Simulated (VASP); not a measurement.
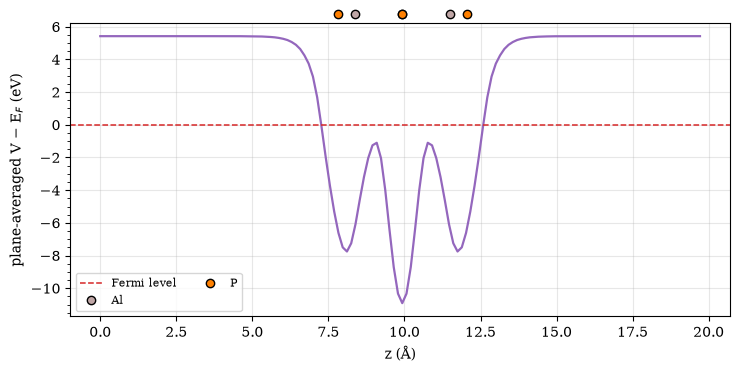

*AlP (slab). Plane average of the electrostatic potential (local pseudopotential plus Hartree) felt by an electron across the slab. Circles mark the heights of the atoms.*

Theory: Kohn-Sham DFT of a periodic cell, PBEsol, VASP PAW PBE potentials, recommended (VASP 6.6.1).

In a PAW calculation such maps are meaningful between the atoms, not at the nuclei.

Question: How far above the Fermi level of the calculation is the vacuum level?

Answer: 5.4 eV. The slab has a gap, so where the Fermi level lies in it, or at its edge, is a convention, and this isn't a work function in the metallic sense.

Question: How thick is the slab, and how wide the vacuum?

Answer: The outermost nuclei are 4.3 Å apart, in 5 atomic planes; the rest of the cell's height, 15.6 Å, is vacuum.

Time and hardware: the VASP run behind this took 58 s of wall time on 8 MPI ranks of Intel Xeon Platinum 8259CL (Skylake/Cascade Lake). Command: `mpirun -np 8 vasp_std > vasp.out`. The host was shared with other jobs.
